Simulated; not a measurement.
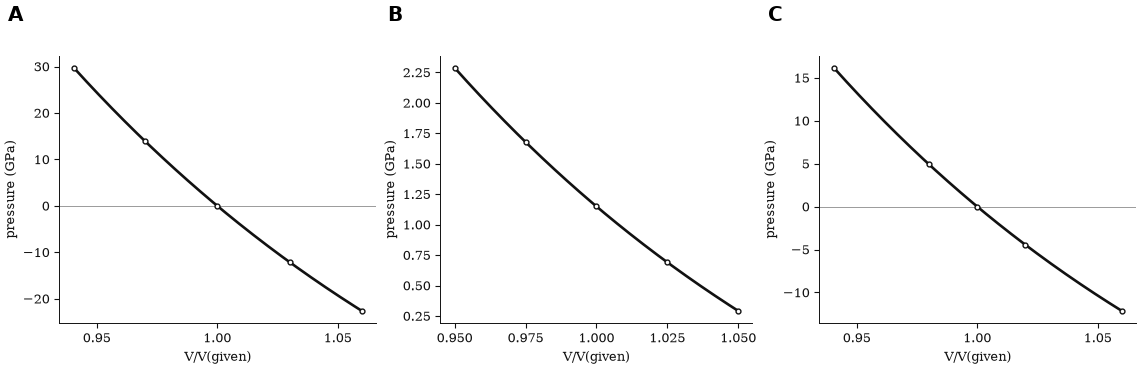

Each panel shows the pressure against V/V(given) for one of these solids: C, Fd-3m (No. 227), 5.7 Å³/atom; HfC, Fm-3m (No. 225), 12.6 Å³/atom; RbCl, Fm-3m (No. 225), 35.1 Å³/atom.

Computed with an electronic-structure code: periodic Kohn-Sham DFT of a crystal at fixed atoms, scaled to the stated factor times the given cell; pressure positive in compression, energy less spherical unpolarised free atoms. Level: PBE.

Question: Match the panels to the solids.

Answer: A is C (pressure from −22.6 GPa to 29.7 GPa); B is RbCl (pressure from 0.292 GPa to 2.288 GPa); C is HfC (pressure from −12.1 GPa to 16.2 GPa).

For HfC, limits of the calculation: no spin-orbit coupling on heavy atoms.

For RbCl, limits of the calculation: the volumes run don't bracket the minimum of the energy, so any equilibrium value is extrapolated.

Run times: 15 timed runs behind this (inputs of 2 atoms) needed 2.5 to 73 s of wall time each (median 4.4 s), on one thread of Intel Xeon Platinum 8259CL (Skylake/Cascade Lake), where recorded. Some hosts were shared with other jobs. The program was a development build.
